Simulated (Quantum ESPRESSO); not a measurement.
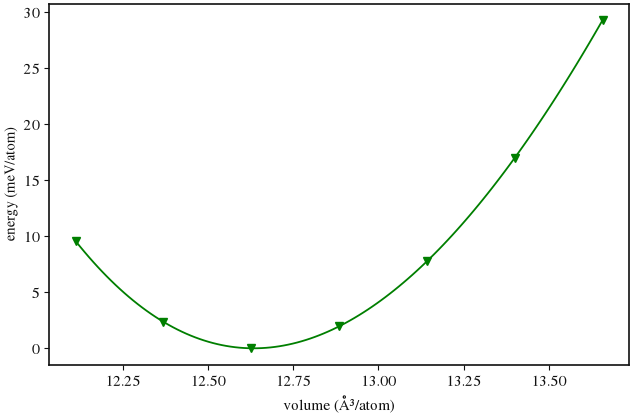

The figure shows the energy against volume.

Method: plane-wave DFT, no spin polarisation; energies at scaled volumes of the given cell, shape and fractions fixed, counted from the fit's minimum, third-order Birch-Murnaghan fit (Quantum ESPRESSO 7.5). Level: PBEsol.

> For which of these solids was it computed?
A. Cu₂O, Pn-3m (No. 224)
B. GaN, F-43m (No. 216)
C. P, Cmce (No. 64)

A, Cu₂O: energy from 0.00 meV/atom to 29.29 meV/atom, V0 12.63 Å³/atom, B0 131 GPa. The others give: P, energy from 0.35 meV/atom to 20.44 meV/atom, V0 20.28 Å³/atom, B0 76.1 GPa; GaN, energy from 0.16 meV/atom to 25.35 meV/atom, V0 11.39 Å³/atom, B0 188 GPa.

For P, limits of the calculation: the atomic fractions, and in a volume scan the shape, are frozen while scaling, which makes layered, chain and framework solids too stiff.

Run times: 3 timed runs behind this (PBEsol equation of state; inputs of 2 to 6 atoms) needed 2.4 to 10 min of wall time each, on 1 to 2 threads or MPI ranks of Arm Neoverse V1. The hosts were shared with other jobs, which can slow a run.
